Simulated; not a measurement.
System: GaAs.

The calculation's input:

```
crystal:
  lattice:
    - [5.6664073074, 0.0, 0.0]
    - [0.0, -5.6664073074, 0.0]
    - [0.0, 0.0, -5.6664073074]
  atoms:
    - { symbol: Ga, position: [0.0, 0.0, 0.0] }
    - { symbol: Ga, position: [0.5, 0.5, 0.0] }
    - { symbol: Ga, position: [0.5, 0.0, 0.5] }
    - { symbol: Ga, position: [0.0, 0.5, 0.5] }
    - { symbol: As, position: [0.75, 0.75, 0.7358817068] }
    - { symbol: As, position: [0.25, 0.25, 0.75] }
    - { symbol: As, position: [0.25, 0.75, 0.25] }
    - { symbol: As, position: [0.75, 0.25, 0.25] }
basis:
  ecutwfc: 500
kpoints:
  mp_grid: { grid: [6, 6, 6] }
hamiltonian:
  xc: r2scan
scf:
  occupations: { method: gaussian, width: 0.05 }
output:
  forces: true
  stress: true
  eigenvalues: true
  write_density: true
  write_potential: true
  elf: true
  volumetric_format: npy
```

Launched as:

```sh
dft run input.yaml --threads 1 --pin off --max-ram 2560MiB --backend cpu --events-out ev --progress --plain --runs-dir out
```

Below, planes, directions and counts refer to the conventional cell (a = 8.01 Å, b = 8.01 Å, c = 5.67 Å, α = 90.00°, β = 90.00°, γ = 90.00°).

Space group Cmm2; changed on purpose from its base cell (atom 5 (As) moved +0.080 A along Cartesian [0 0 1]); not relaxed (largest force 0.9 eV/Å).

Computed with an electronic-structure code, DFT r2SCAN, scalar-relativistic, plane waves, PAW.

Question: Predict the valence pseudo-density and electron localisation function between the atoms.

Answer: Ga–As (2.45 Å): the density is about 0.5 e/Å³ at the midpoint; the ELF peaks at about 0.80 between the atoms (a shared electron pair).

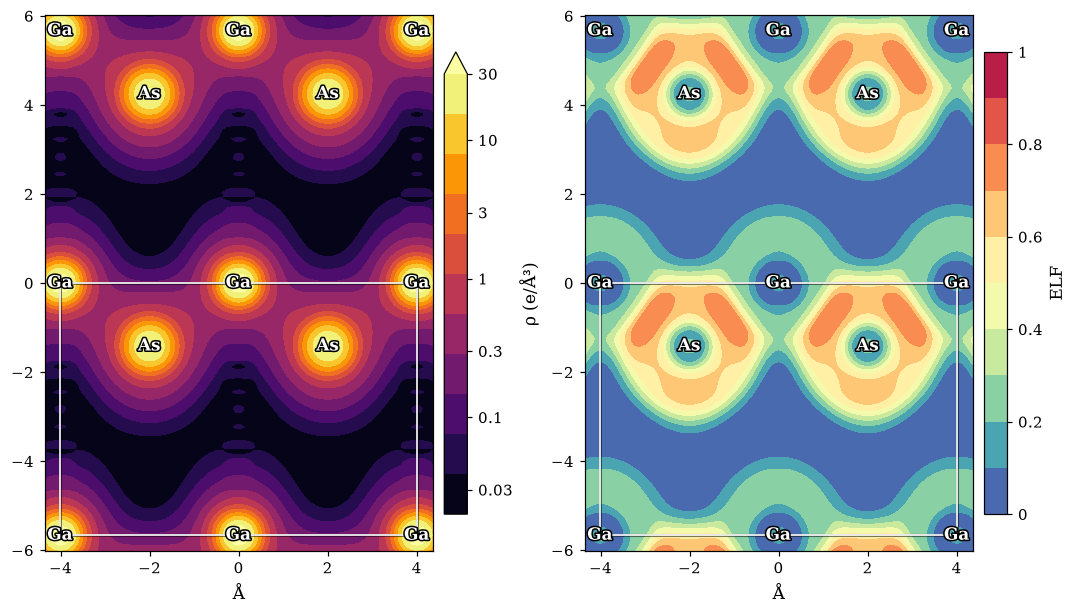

Computed valence pseudo-density and electron localisation function on the (100) plane of the conventional cell, in this order. 

Core electrons are frozen (PAW), and the valence fields are smoothed inside the atomic spheres.

The r2SCAN single point behind this (8 atoms in its input) took 3.6 min on one thread of Arm Neoverse V1, with a peak memory of 1 GiB. The host was shared, so the time is rough. The program was a development build.
